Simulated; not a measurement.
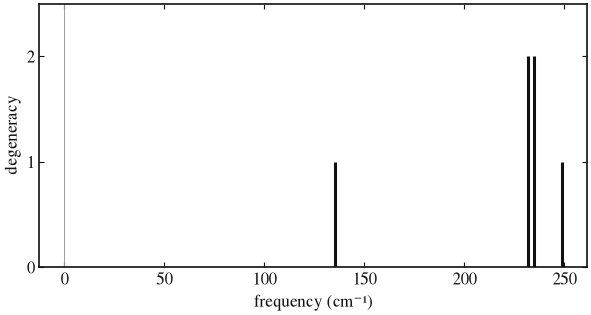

The figure shows the zone-centre optical phonon frequencies (the three acoustic modes are left out) for Ti, space group P6/mmm (No. 191).

The given structure:
```
Ti
1.0
     4.35265    0.00000    0.00000
    -2.17633    3.76951    0.00000
     0.00000    0.00000    2.70053
Ti
3
Direct
  0.00000 0.00000 0.00000
  0.33333 0.66667 0.50000
  0.66667 0.33333 0.50000
```

How it was computed, with an electronic-structure code: harmonic phonon frequencies at the zone centre with atoms at rest in the given cell, without the long-range term of polar modes, the three translations left out, imaginary frequencies are negative; plane waves with PAW datasets, Γ-centred k mesh. Level: PBE, no spin polarisation.

- wave cutoff: 420 eV
- k mesh: 12×12×14
- occupations: Fermi–Dirac
- smearing width: 0.15 eV
- pressure: 22 GPa
- phonon method: linear response

This calculation gives: highest mode 248.9 cm⁻¹ and lowest optical mode 135.3 cm⁻¹.

Now the cell is expanded by 6.9 % in volume, to 15.79 Å³/atom, with shape and atoms relaxed (pressure 11 GPa against 22). Predict the effect.

The highest mode falls from 248.9 to 233.3 cm⁻¹ (−6.3 %) and the lowest optical mode falls from 135.3 to 129.8 cm⁻¹ (−4.1 %). The shift of the highest mode amounts to a Grüneisen parameter of 0.97.

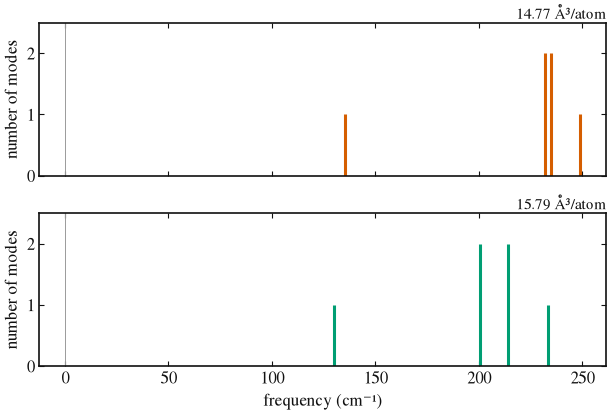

The two results together.

For both, limits of the calculation: metal sensitive to the k mesh.

Of two timed runs behind this (PBE phonon), the shorter needed 90 s of wall time and the longer 99 s, on one thread of Intel Xeon 6975P-C (Granite Rapids). Launch command: `dft run input.yaml --threads 1 --pin off --max-ram 3072MiB --backend cpu --events-out ev --progress --plain --runs-dir out`. The hosts were shared, and the program was a development build.
